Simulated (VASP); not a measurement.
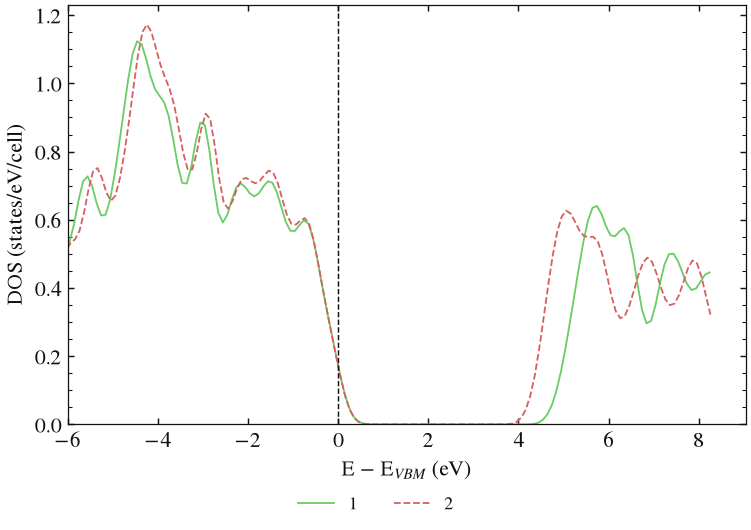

Total densities of states of BN, space group R3m (No. 160), 2 atoms in the primitive cell (a = 2.502 Å, c = 10.119 Å (hexagonal axes)), by two methods on the same cell. The DOS curves are built from the levels of the k mesh with Gaussians 0.55 eV wide, which also blur the band edges; ripples of that width can come from the mesh. Each is counted from its own valence-band top.

Which curve is which? The methods: revPBE, r2SCAN.

Answer. 1 is r2SCAN; 2 is revPBE. r2SCAN gives a gap of 4.78 eV and revPBE gives a gap of 4.31 eV.

Settings. r2SCAN: VASP PAW PBE potentials, release 64 (N, B), no spin polarisation, no spin-orbit coupling, 12×12×12 k mesh, 520 eV cutoff, Fermi-Dirac smearing of 0.05 eV (VASP). revPBE: VASP PAW PBE potentials, release 64 (N, B), no spin polarisation, no spin-orbit coupling, 12×12×12 k mesh, 520 eV cutoff, Fermi-Dirac smearing of 0.05 eV (VASP 6.6.1).

Gaps are the smallest over all k points computed. The cell is at 7 GPa in revPBE and 0 GPa in r2SCAN. The PAW data sets were made with another functional. LDA, GGA and most meta-GGA functionals understate gaps. The usual form of BN is layered hexagonal.

Wall-clock times with 2 atoms in the input: revPBE band structure, 57 s on one MPI rank of Intel Xeon Platinum 8488C (Sapphire Rapids); r2SCAN band structure, 2.9 min on one MPI rank of Intel Xeon 6975P-C (Granite Rapids). Launch command: `mpirun -np 1 vasp_std > vasp.out`. Each time covers all that its run computed. The hosts were shared with other jobs, which can slow a run.
